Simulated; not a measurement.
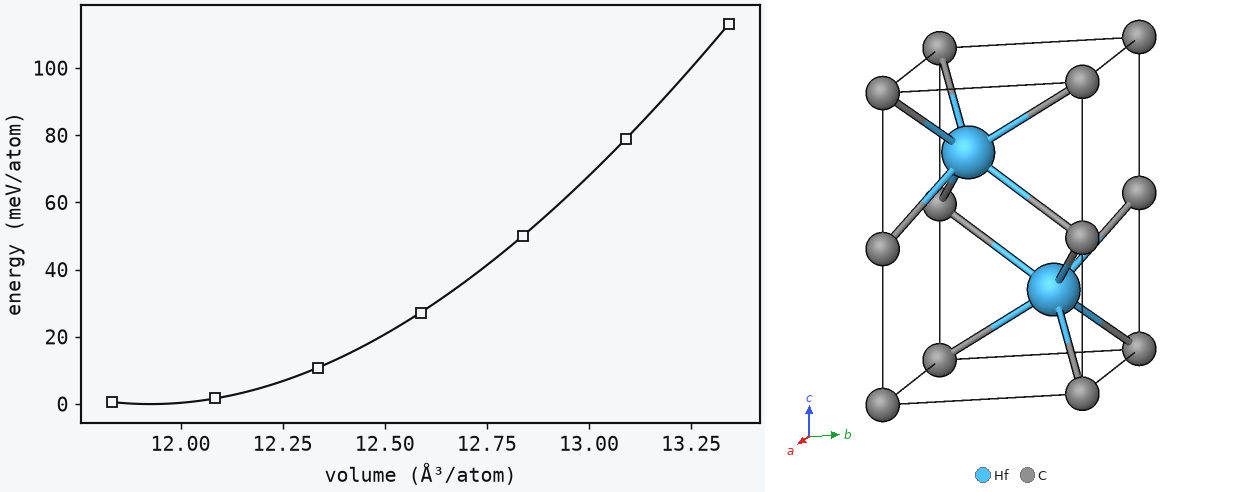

The figure shows the energy against volume for HfC, space group P6_3/mmc (No. 194). The conventional cell is drawn beside the plot.

Starting cell:
```
CELL_PARAMETERS angstrom
3.34287 0.00000 0.00000
-1.67143 2.89501 0.00000
0.00000 0.00000 5.20271
ATOMIC_POSITIONS crystal
Hf 0.33333 0.66667 0.25000
Hf 0.66667 0.33333 0.75000
C 0.00000 0.00000 0.50000
C 0.00000 0.00000 0.00000
```

How it was computed, with an electronic-structure code: plane-wave DFT, no spin polarisation; energies at scaled volumes of the given cell, shape and fractions fixed, counted from the fit's minimum, third-order Birch-Murnaghan fit. Level: LDA.

k mesh 9×9×5; occupations Fermi–Dirac; smearing width 0.05 eV; potentials built-in PAW; wave cutoff 420 eV; density cutoff 1680 eV.

This calculation gives: equilibrium volume 11.93 Å³/atom and bulk modulus 260 GPa.

Now Hf is replaced by Zr on all its sites, which gives ZrC in the same structure. Predict the effect.

The equilibrium volume rises from 11.93 to 12.48 Å³/atom (+4.6 %) and the bulk modulus falls from 260 to 245 GPa (−5.8 %).

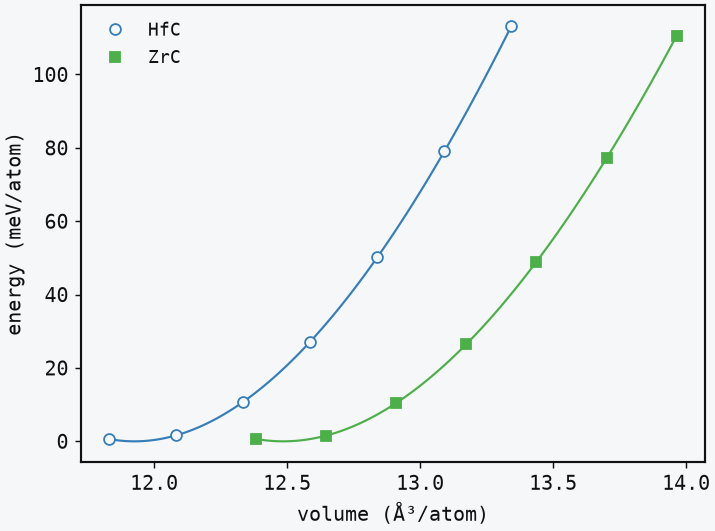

The two results together.

For both, limits of the calculation: shape and atomic fractions are frozen while scaling, which makes layered, chain and framework solids too stiff.

V0 and the bulk modulus come from third-order Birch–Murnaghan fits.

Cost: of two timed runs behind this (LDA equation of state; inputs of 4 atoms), the shorter needed 7.8 s of wall time and the longer 19 s, on 2 threads of AMD EPYC 7R13 (Zen 3) or Arm Neoverse V1. The hosts were shared, so the times are rough. The program was a development build.
